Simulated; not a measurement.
## TiAl₃: a changed input and its effect

System: TiAl₃ (C2/m, 4 atoms in the cell).
Method of run 1: DFT, PBE, plane waves, PAW, PAW set soft_1, no spin polarisation.

The structure derives from a Materials Project entry. Text and figures count atoms from 1; the logs count them from 0 in places.

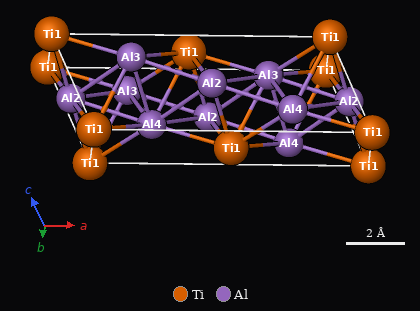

The structure as given in the input (ball-and-stick view of the cell 2 times as large as that of the calculation, set on its symmetry axes, seen at an oblique angle; atoms are numbered from 1 in the order of the input). An atom can appear more than once, as a periodic image.

### Input file, run 1
```yaml
crystal:
  lattice:
    - [-1.8889338481, 1.8889338481, 4.4620248388]
    - [1.8889338481, -1.8889338481, 4.4620248388]
    - [1.8889338481, 1.8889338481, -4.4620248388]
  atoms:
    - { symbol: Ti, position: [0.0, 0.0, 0.0] }
    - { symbol: Al, position: [0.5, 0.5, 0.0] }
    - { symbol: Al, position: [0.75, 0.2347860607, 0.4847860607] }
    - { symbol: Al, position: [0.25, 0.7652139393, 0.5152139393] }
kpoints:
  mp_grid: { grid: [14, 14, 14] }
hamiltonian:
  xc: pbe
  pseudopotentials: { kind: paw, paw: { folder: soft_1 } }
scf:
  occupations: { method: gaussian, width: 0.15 }
  mixing: { preconditioner: kerker_dos }
output:
  forces: true
  eigenvalues: true
  stress: true
```

Command:
```bash
dft run input.yaml --threads 2 --pin off --max-ram 4096MiB --backend cpu --events-out ev --progress --plain --runs-dir out
```

Hardware: 2 threads of Arm Neoverse N1, 98 GiB of memory available, shared host.

### Output, shortened to warnings, some set-up lines, iterations and results (run 1)
```
Basis set: ecut = 420 eV, 1259 PW (Γ), exchange–correlation on 72×72×72 points (8 copies of the dense FFT grid, shifted against one another)
Symmetry: 4 space group operations
k-points: 744 of 2744
Initial density: superposition of atomic densities (chi_scale 0.1, normalization cell, long waves kept (reshape's long-wave potential 0.00 eV rms))
[...]
SCF iter   1: F=—  HF=-4113.955792 eV  |F-HF|=—  |Δ(HF+E_count)|=         —  Δρ=2.90e-2  dr2=6.81e-1  ethr=3.10e-3  ⟨swp⟩=5.1  Hψ=56891  notcnv=0
SCF iter   2: F=—  HF=-4113.791384 eV  |F-HF|=—  |Δ(HF+E_count)|=   1.64e-1  Δρ=1.75e-2  dr2=2.76e-1  ethr=3.10e-3  ⟨swp⟩=2.0  Hψ=20221  notcnv=0  defer=12
SCF iter   3: F=—  HF=-4113.677088 eV  |F-HF|=—  |Δ(HF+E_count)|=   1.14e-1  Δρ=8.50e-3  dr2=7.15e-2  ethr=1.31e-3  ⟨swp⟩=2.1  Hψ=18615  notcnv=0  defer=13
SCF iter   4: F=—  HF=-4113.666369 eV  |F-HF|=—  |Δ(HF+E_count)|=   1.07e-2  Δρ=1.77e-3  dr2=1.40e-3  ethr=3.40e-4  ⟨swp⟩=2.1  Hψ=17648  notcnv=0  defer=24
SCF iter   5: F=—  HF=-4113.665762 eV  |F-HF|=—  |Δ(HF+E_count)|=   6.07e-4  Δρ=2.53e-4  dr2=4.39e-5  ethr=6.67e-6  ⟨swp⟩=2.6  Hψ=20275  notcnv=0  defer=24
SCF iter   6: F=—  HF=-4113.665748 eV  |F-HF|=—  |Δ(HF+E_count)|=   1.42e-5  Δρ=4.17e-5  dr2=1.89e-6  ethr=2.09e-7  ⟨swp⟩=2.0  Hψ=15992  notcnv=0  defer=24
SCF iter   7: F=-4113.665747 eV  HF=-4113.665748 eV  |F-HF|=2.43e-8  |Δ(HF+E_count)|=   4.01e-7  Δρ=6.59e-6  dr2=3.09e-8  ethr=4.76e-10  ⟨swp⟩=2.7  Hψ=40235  notcnv=0
SCF 1 converged in 7 iterations: F = -4113.665747 eV  dr2 = 3.09e-8
SCF converged after 7 iterations
Free energy (F): -4113.665747 eV
Harris-Foulkes:  -4113.665748 eV  (|F-HF|=2.43e-8)
Internal energy: -4113.648952 eV  (E = F + TS)
E sigma→0 (E₀):  -4113.657350 eV
Entropy (-TS):   -0.016796 eV (-4.199 meV/atom)
Fermi energy:    9.472851 eV
--- Per-component energies (eV) ---
  E_band       = -155.025091
  E_kinetic    = 350.128749
  E_local      = -1261.061286  (includes V_loc(G=0)·N_el)
  E_nonlocal   = 92.267634
  E_hartree    = 541.282390
  E_xc         = -230.287120
  E_vxc        = -234.367592  (∫ρ·V_xc dr)
  E_paw        = -2451.029476  (= ΣΔE_a)
  E_vpaw       = -184.564028  (= ΣTr[D̂ρ^β])
  E_aug_tail   = -0.000083  (compensation charges beyond the density's cutoff)
  E_ewald      = -1154.949760
  E_smearing   = -0.016796  (= −TS)
  E_closure    = -0.000000  (closes the sum)
  Σ components = -4113.665747   (vs F -4113.665747, Δ=0.00e0)
--- Forces (eV/Å), atoms counted from 1 ---
  atom   1  Ti     0.00000000     0.00000000     0.00000000
  atom   2  Al     0.00000000     0.00000000     0.00000000
  atom   3  Al     0.72634827     0.00000000    -0.00389103
  atom   4  Al    -0.72634827     0.00000000     0.00389103
  max |Σ_I F_I| component: 1.11e-16 eV/Å
--- Stress (GPa, compression-positive) ---
        4.040192       0.000000       0.574670
        0.000000       4.321305       0.000000
        0.574669       0.000000      -5.909169
  P = ⅓ Tr σ = 0.8174 GPa (8.174 kbar)
```

For run 2 the input was changed thus:
```diff
+basis:
+  ecutwfc: 520.0
-  mixing: { preconditioner: kerker_dos }
```

What does this change do to the results?

The free energy of run 2 is 0.6 meV per atom lower, which comes mainly from the change of cutoff or grids; a solver setting shouldn't move a converged energy. More plane waves can only lower the energy of a fixed Hamiltonian, so the higher cutoff gives the lower value. The number of SCF iterations is the same. The plane waves at Γ go from 1259 to 1677. On the same kind of shared host run 2 took about 1.5 times as long.

### Output, shortened to warnings, some set-up lines, iterations and results (run 2)
```
Basis set: ecut = 520 eV, 1677 PW (Γ), exchange–correlation on 80×80×80 points (8 copies of the dense FFT grid, shifted against one another)
Symmetry: 4 space group operations
k-points: 744 of 2744
Initial density: superposition of atomic densities (chi_scale 0.1, normalization cell, long waves kept (reshape's long-wave potential 0.00 eV rms))
[...]
SCF iter   1: F=—  HF=-4113.957896 eV  |F-HF|=—  |Δ(HF+E_count)|=         —  Δρ=2.90e-2  dr2=6.81e-1  ethr=3.10e-3  ⟨swp⟩=5.1  Hψ=57006  notcnv=0
SCF iter   2: F=—  HF=-4113.806320 eV  |F-HF|=—  |Δ(HF+E_count)|=   1.52e-1  Δρ=1.85e-2  dr2=3.03e-1  ethr=3.10e-3  ⟨swp⟩=2.0  Hψ=20161  notcnv=0  defer=11
SCF iter   3: F=—  HF=-4113.669156 eV  |F-HF|=—  |Δ(HF+E_count)|=   1.37e-1  Δρ=1.83e-3  dr2=1.95e-3  ethr=1.44e-3  ⟨swp⟩=2.7  Hψ=18857  notcnv=0  defer=13
SCF iter   4: F=—  HF=-4113.668310 eV  |F-HF|=—  |Δ(HF+E_count)|=   8.46e-4  Δρ=4.65e-4  dr2=1.14e-4  ethr=9.28e-6  ⟨swp⟩=2.4  Hψ=18584  notcnv=0  defer=13
SCF iter   5: F=—  HF=-4113.668278 eV  |F-HF|=—  |Δ(HF+E_count)|=   3.18e-5  Δρ=7.06e-5  dr2=5.25e-6  ethr=5.45e-7  ⟨swp⟩=2.0  Hψ=15930  notcnv=0  defer=13
SCF iter   6: F=—  HF=-4113.668276 eV  |F-HF|=—  |Δ(HF+E_count)|=   2.23e-6  Δρ=1.60e-5  dr2=1.90e-7  ethr=2.50e-8  ⟨swp⟩=2.2  Hψ=13762  notcnv=0  defer=17
SCF iter   7: F=-4113.668276 eV  HF=-4113.668276 eV  |F-HF|=2.47e-9  |Δ(HF+E_count)|=   2.53e-8  Δρ=2.49e-6  dr2=4.31e-9  ethr=4.76e-10  ⟨swp⟩=4.8  Hψ=45258  notcnv=0
SCF 1 converged in 7 iterations: F = -4113.668276 eV  dr2 = 4.31e-9
SCF converged after 7 iterations
Free energy (F): -4113.668276 eV
Harris-Foulkes:  -4113.668276 eV  (|F-HF|=2.47e-9)
Internal energy: -4113.651480 eV  (E = F + TS)
E sigma→0 (E₀):  -4113.659878 eV
Entropy (-TS):   -0.016796 eV (-4.199 meV/atom)
Fermi energy:    9.472588 eV
--- Per-component energies (eV) ---
  E_band       = -155.033842
  E_kinetic    = 350.150657
  E_local      = -1261.112860  (includes V_loc(G=0)·N_el)
  E_nonlocal   = 92.290462
  E_hartree    = 541.323335
  E_xc         = -230.290418
  E_vxc        = -234.370768  (∫ρ·V_xc dr)
  E_paw        = -2451.062876  (= ΣΔE_a)
  E_vpaw       = -184.637014  (= ΣTr[D̂ρ^β])
  E_aug_tail   = -0.000021  (compensation charges beyond the density's cutoff)
  E_ewald      = -1154.949760
  E_smearing   = -0.016796  (= −TS)
  E_closure    = -0.000000  (closes the sum)
  Σ components = -4113.668276   (vs F -4113.668276, Δ=0.00e0)
--- Forces (eV/Å), atoms counted from 1 ---
  atom   1  Ti     0.00000000     0.00000000     0.00000000
  atom   2  Al     0.00000000     0.00000000     0.00000000
  atom   3  Al     0.72648272     0.00000000    -0.00388879
  atom   4  Al    -0.72648272     0.00000000     0.00388879
  max |Σ_I F_I| component: 0.00e0 eV/Å
--- Stress (GPa, compression-positive) ---
        4.033078       0.000000       0.574031
        0.000000       4.314286       0.000000
        0.574031       0.000000      -5.917998
  P = ⅓ Tr σ = 0.8098 GPa (8.098 kbar)
```

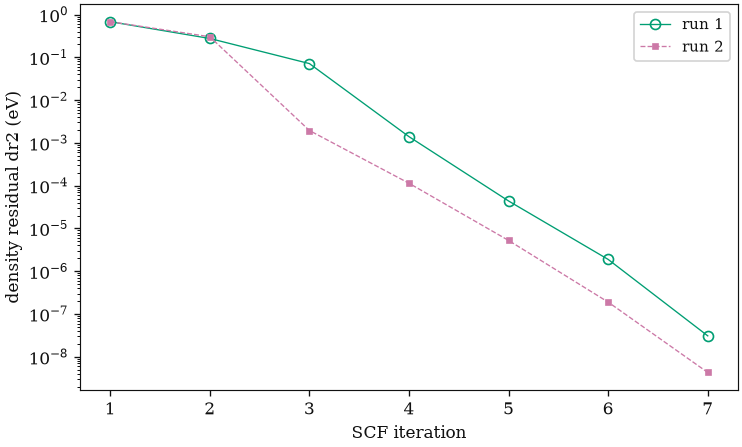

Convergence of the two runs: density residual dr2 against the SCF iteration. Run 1 takes 7 iterations in all, and run 2 takes 7.

### The two runs side by side

```csv
quantity,run 1,run 2
outcome,converged,converged
free energy per atom (eV),−1028.4164,−1028.4171
"energy per atom, smearing taken to zero (eV)",−1028.4143,−1028.4150
gap on the mesh (eV),0.00,0.00
pressure (GPa),0.82,0.81
largest force (eV/Å),0.726,0.726
SCF iterations,7,7
irreducible k-points,744,744
plane waves at Γ,1259,1677
wall time (shared host),39 s,58 s
```
